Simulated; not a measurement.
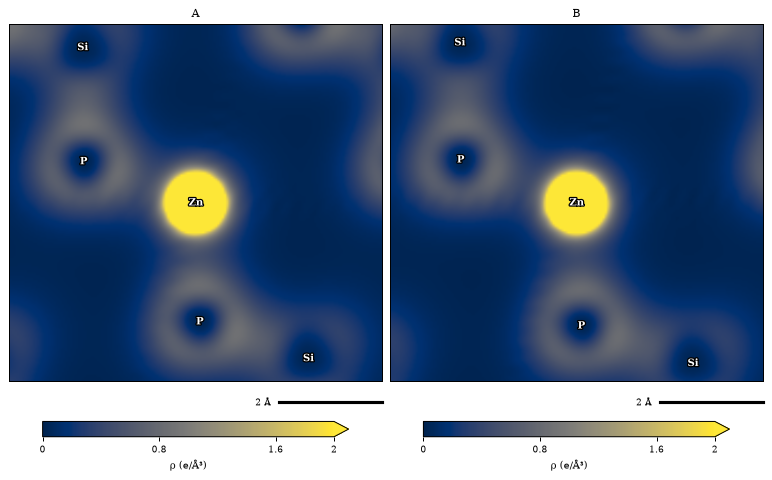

ZnSiP₂. The valence charge density (pseudo) of two cells that differ in size, on the (001) plane of each (indices in the axes of the calculation cell), at one length scale and on one colour scale: B has 19.5 Å³ an atom and A 17.8.

Space group I-42d; a cell that goes back to a database of computed crystals (as listed there, or changed since), not necessarily the ambient phase.

These are results of DFT r2SCAN, scalar-relativistic, plane waves, PAW, not measurements.

The larger cell:

```cif
data_structure
_symmetry_space_group_name_H-M 'P 1'
_symmetry_Int_Tables_number 1
_cell_length_a 6.5313
_cell_length_b 6.5313
_cell_length_c 6.5313
_cell_angle_alpha 130.854
_cell_angle_beta 130.854
_cell_angle_gamma 72.045
_cell_volume 155.87
loop_
_atom_site_label
_atom_site_type_symbol
_atom_site_fract_x
_atom_site_fract_y
_atom_site_fract_z
_atom_site_occupancy
Zn1 Zn 0.00000 0.00000 0.00000 1
Zn2 Zn 0.75000 0.25000 0.50000 1
Si1 Si 0.50000 0.50000 0.00000 1
Si2 Si 0.25000 0.75000 0.50000 1
P1 P 0.37500 0.39286 0.51786 1
P2 P 0.87500 0.85714 0.48214 1
P3 P 0.60714 0.12500 0.98214 1
P4 P 0.14286 0.62500 0.01786 1
```

The smaller cell: a = 6.339 Å, b = 6.339 Å, c = 6.339 Å, α = 130.92°, β = 130.92°, γ = 71.94°.

Q: What does the compression do to the bonding and the properties?

A: From the larger cell to the smaller, the shortest Zn–P contact goes from 2.39 to 2.31 Å, and the density at its midpoint from 0.49 to 0.55 e/Å³; Si–P goes from 2.28 to 2.22 Å, and the density at its midpoint from 0.68 to 0.74 e/Å³; the pressure goes from −2.6 to 7 GPa; the Kohn–Sham gap goes from 1.6 eV to 1.4 eV.

Timing: of two timed runs behind this (r2SCAN fixed-volume relaxation; inputs of 8 atoms), the shorter took 2.1 min of wall time and the longer 2.5 min, on 2 threads of Intel Xeon Platinum 8488C (Sapphire Rapids). Launch command: `dft run input.yaml --threads 2 --pin off --max-ram 5120MiB --backend cpu --events-out ev --progress --plain --runs-dir out`. The hosts were shared, so the times are rough. The program was a development build.
